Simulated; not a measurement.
**SiNi: density, localisation and related maps**

The calculation's input:

```
crystal:
  lattice:
    - [4.4648078865, 0.0, 0.0]
    - [0.0, 4.4648078865, 0.0]
    - [0.0, 0.0, 4.4648078865]
  atoms:
    - { symbol: Si, position: [0.8467112665, 0.8467112665, 0.8467112665] }
    - { symbol: Si, position: [0.6532887335, 0.1532887335, 0.3467112665] }
    - { symbol: Si, position: [0.3467112665, 0.6532887335, 0.1532887335] }
    - { symbol: Si, position: [0.1532887335, 0.3467112665, 0.6532887335] }
    - { symbol: Ni, position: [0.1487341894, 0.1487341894, 0.1487341894] }
    - { symbol: Ni, position: [0.3512658106, 0.8512658106, 0.6487341894] }
    - { symbol: Ni, position: [0.6487341894, 0.3512658106, 0.8512658106] }
    - { symbol: Ni, position: [0.8512658106, 0.6487341894, 0.3512658106] }
basis:
  ecutwfc: 500
kpoints:
  mp_grid: { grid: [8, 8, 8] }
hamiltonian:
  xc: r2scan
scf:
  occupations: { method: gaussian, width: 0.1 }
output:
  forces: true
  stress: true
  eigenvalues: true
  write_density: true
  write_potential: true
  elf: true
  volumetric_format: npy
relax:
  adjacent_minimum: "off"
  f_tol: 0.005
  max_steps: 80
  cell: { stress_tol: 0.05 }
```

Run with:

```sh
dft run input.yaml --threads 2 --pin off --max-ram 5120MiB --backend cpu --events-out ev --progress --plain --runs-dir out
```

Below, planes, directions and counts refer to the conventional cell (a = 4.46 Å, b = 4.46 Å, c = 4.46 Å, α = 90.00°, β = 90.00°, γ = 90.00°).

The fields are those of the run's last geometry, not of the input's.

Space group P2₁3; computed without spin polarisation.

These are results of an electronic-structure code, DFT r2SCAN, scalar-relativistic, plane waves, PAW, not measurements.

Core electrons are frozen (PAW), and the valence fields are smoothed inside the atomic spheres.

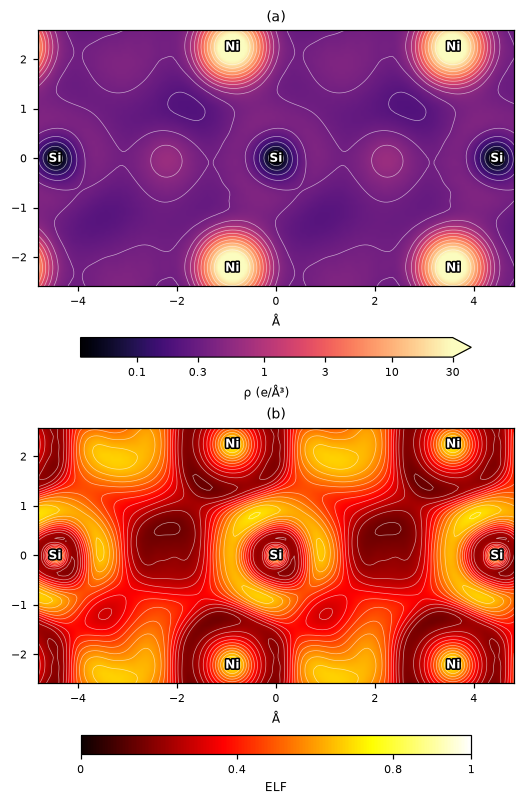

Figure 1. (a) valence electron density; (b) electron localisation function on the (100) plane of the conventional cell.

### What do the fields say about this system?

- The section cuts through Si and Ni sites.
- Atoms just off the plane (Si, 0.9 Å away and Ni, 0.9 Å away) can leave unmarked features too.
- Si–Ni (2.38 Å): ρ is about 0.42 e/Å³ halfway; the ELF peaks at about 0.65 in the valence shell of Si, 0.9 Å from its nucleus, and is about 0.45 at the midpoint.
- Between the atoms the lowest density in this plane is 0.2 e/Å³.
- The features right at Ni lie inside the PAW spheres, where the map follows smoothed inner orbitals and isn't to be read closely.

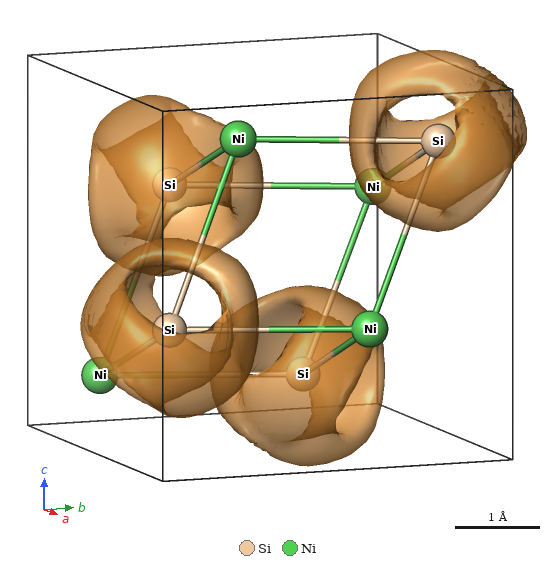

Figure 2. Isosurface of the ELF at 0.6 (orange), seen slightly off an axis. Core shells and regions of very low density are left out. Sticks mark near contacts.

### Describe the localisation domains.

The surface consists of four regions wrapped around Si (the valence shell of each), counted in one cell of 8 atoms. Regions shared between cells count once. Along the contacts the grid gives the following. Si–Ni (2.33 Å): the ELF peaks at about 0.65 in the valence shell of Si, 0.9 Å from its nucleus, and is about 0.45 at the midpoint.

### Does the calculation make it a metal, or give it a gap?

It has no gap at the Fermi level at this level of theory.

A run of the r2SCAN cell relaxation behind this (8 atoms in its input) took 1.7 min (wall time) on 2 threads of Arm Neoverse V2, with a peak memory of 0.62 GiB. The host was shared, so the time is rough. The program was a development build.
